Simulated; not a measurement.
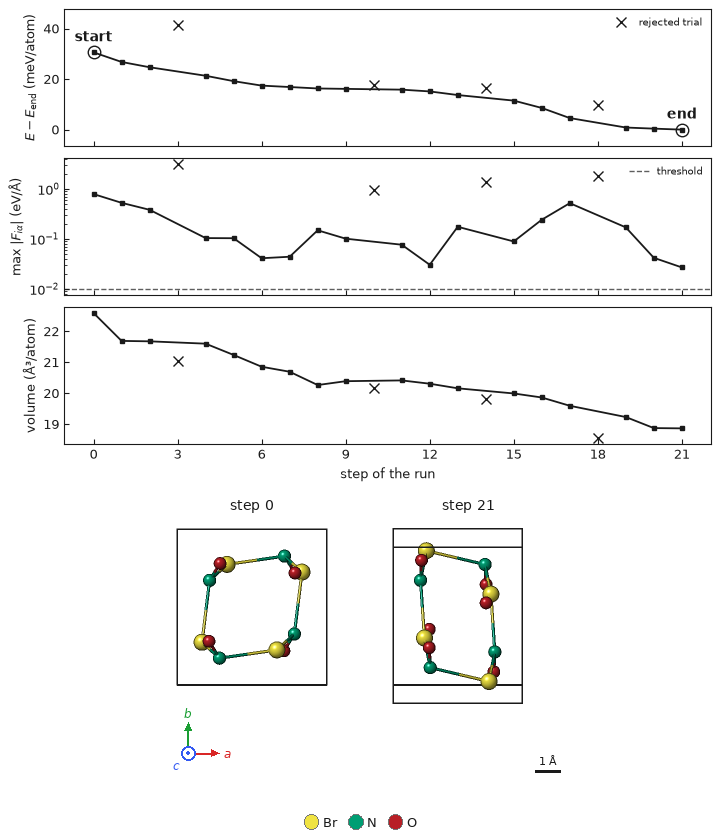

First and last geometry of a relaxation of solid BrNO (built on the database structure type), with the history of the run. The picture is a ball-and-stick view of the reduced cell, seen along the c axis. Lengths and directions refer to the drawn axes.

Computed with DFT, r2SCAN+rVV10, plane waves, PAW. Set-up: plane-wave cutoff 500 eV; k-point mesh 6 × 4 × 4; occupations fermi dirac; smearing width 0.03 eV; no spin polarisation; cell and atoms relaxed; force threshold 0.01 eV/Å; at most 120 steps.

### Did the run converge, and what did it change?

The run was cut off at its time limit before it had confirmed the relaxation, so the last structure need not be the relaxed one. The largest moves relative to the cell, 0.75 Å, are those of Br atoms. Largest moves by element: Br 0.75 Å, O 0.71 Å, N 0.39 Å. The volume changes by −16.5 %, with a 6.213 → 5.357 Å (−13.8 %), b 6.466 → 6.566 Å (+1.6 %), c 6.758 → 6.690 Å (−1.0 %), α 92.9° → 105.8°. Some distances before and after: Br–N 2.759 → 2.984 Å, Br–N 2.441 → 2.607 Å, Br–N 2.760 → 2.659 Å, N–O 1.123 → 1.109 Å. The space group stays P2_1/c (No. 14). After 17 accepted moves (21 points after the start) the energy has fallen by 30.6 meV per atom. Largest force component: 0.79 eV/Å at the start, 0.027 eV/Å at the end. The pressure goes from −0.76 to 0.04 GPa. The line search rejected the trial steps at points 3, 10, 14, 18 of the run, counted from 0.

The r2SCAN+rVV10 relaxation behind this (12 atoms in its input) was stopped at its time limit after 7.7 min of wall time on 4 threads of Arm Neoverse V2, with a peak memory of 1.9 GiB. Launch command: `dft run input.yaml --threads 4 --pin off --max-ram 4608MiB --backend cpu --events-out ev --progress --plain --runs-dir out`. The host was shared with other jobs. The program was a development build.
